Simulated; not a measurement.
Consider Hg₄Pt.

```cif
data_structure
_symmetry_space_group_name_H-M 'P 1'
_symmetry_Int_Tables_number 1
_cell_length_a 6.0899
_cell_length_b 6.0899
_cell_length_c 6.0899
_cell_angle_alpha 90.000
_cell_angle_beta 90.000
_cell_angle_gamma 90.000
_cell_volume 225.85
loop_
_atom_site_label
_atom_site_type_symbol
_atom_site_fract_x
_atom_site_fract_y
_atom_site_fract_z
_atom_site_occupancy
Hg1 Hg 0.25000 0.25000 0.25000 1
Hg2 Hg 0.75000 0.75000 0.75000 1
Hg3 Hg 0.75000 0.25000 0.25000 1
Hg4 Hg 0.25000 0.75000 0.75000 1
Hg5 Hg 0.25000 0.25000 0.75000 1
Hg6 Hg 0.75000 0.75000 0.25000 1
Hg7 Hg 0.25000 0.75000 0.25000 1
Hg8 Hg 0.75000 0.25000 0.75000 1
Pt1 Pt 0.00000 0.00000 0.00000 1
Pt2 Pt 0.50000 0.50000 0.50000 1
```

Space group Im-3m; changed on purpose from its base cell (volume × 0.91); computed pressure about 9 GPa in this cell.

Theory: DFT r2SCAN, scalar-relativistic, plane waves, PAW.

What will maps of the valence pseudo-density and electron localisation function show?

Hg–Pt (2.64 Å): ρ at the midpoint is about 0.47 e/Å³; the ELF is about 0.30 at the midpoint (no shared electron pair shows on this line).

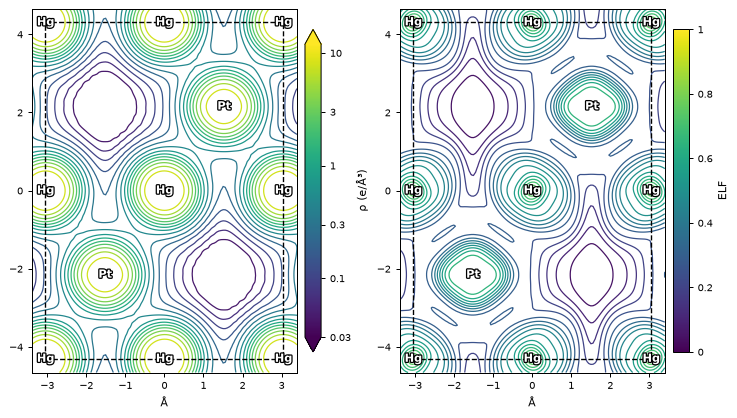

Computed valence pseudo-density and electron localisation function on the (011̄) plane of the conventional cell, in this order. 

The r2SCAN single point behind this (5 atoms in its input) took 31 s of wall time on one thread of Arm Neoverse V1, with a peak memory of 0.72 GiB. Command: `dft run input.yaml --threads 1 --pin off --max-ram 2560MiB --backend cpu --events-out ev --progress --plain --runs-dir out`. The host was shared, so the time is rough. The program was a development build.
